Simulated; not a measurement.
```cif
data_structure
_symmetry_space_group_name_H-M 'P 1'
_symmetry_Int_Tables_number 1
_cell_length_a 4.4770
_cell_length_b 5.5264
_cell_length_c 5.5268
_cell_angle_alpha 70.194
_cell_angle_beta 71.715
_cell_angle_gamma 69.908
_cell_volume 117.77
loop_
_atom_site_label
_atom_site_type_symbol
_atom_site_fract_x
_atom_site_fract_y
_atom_site_fract_z
_atom_site_occupancy
Li1 Li 0.45156 0.42748 0.03285 1
O1 O 0.15548 0.19859 0.74019 1
O2 O 0.85397 0.26202 0.77095 1
O3 O 0.82279 0.76003 0.26953 1
O4 O 0.12427 0.68747 0.24815 1
O5 O 0.16362 0.77257 0.81058 1
O6 O 0.83780 0.26585 0.18572 1
O7 O 0.85956 0.83604 0.86462 1
O8 O 0.14763 0.19470 0.11312 1
```

Space group P1; not relaxed (largest force 0.9 eV/Å); spin-polarised. Net moment 1.0 μB in the 9-atom cell of the calculation; not all magnetic orders were tried. The cell comes from a database of computed structures, not from a measurement.

The calculation used DFT PBE, scalar-relativistic, plane waves, PAW.

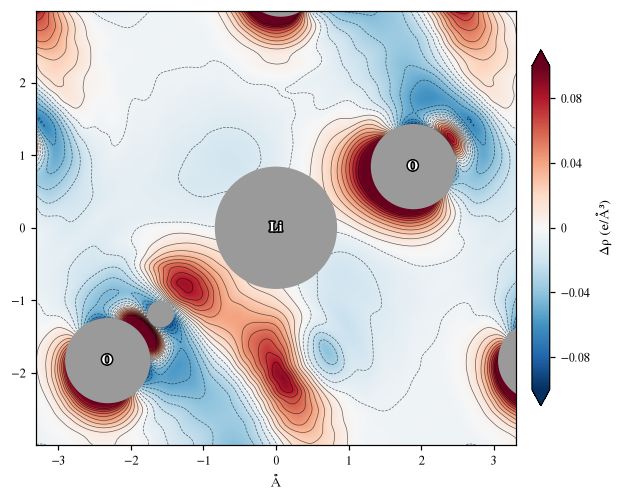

LiO₈. Deformation density (self-consistent density less superposed neutral spherical atoms): a map on the (111) plane of the conventional cell, with grey discs over the atomic cores. Cores are masked to 0.8 Å (Li) and 0.6 Å (O).

The plotted fields are those of the smooth pseudo-waves, so they aren't physical inside the PAW spheres.

Read the map: where is density gained and where lost?

O–O (1.24 Å): Δρ is +0.29 e/Å³ at the midpoint (inside or at the edge of a masked core, so read it with care) (this contact isn't in the plane drawn).
Li–O (1.96 Å): Δρ is +0.04 e/Å³ at the midpoint (close to a masked core, so read it with care) (this contact isn't in the plane drawn).
Over the whole cell, outside the masked cores, the largest gain lies in the shortest O–O contact, between the masked cores, and the largest loss lies at the edge of the masked core of O.
The rearranged charge, half the integral of |Δρ|, is about 0.18 e an atom.
Bader charges: Li +0.91 and O −0.24 to −0.01 e.

Cost of the run: 4.8 min on 2 threads of Arm Neoverse N1 (shared host), peak memory 0.82 GiB.
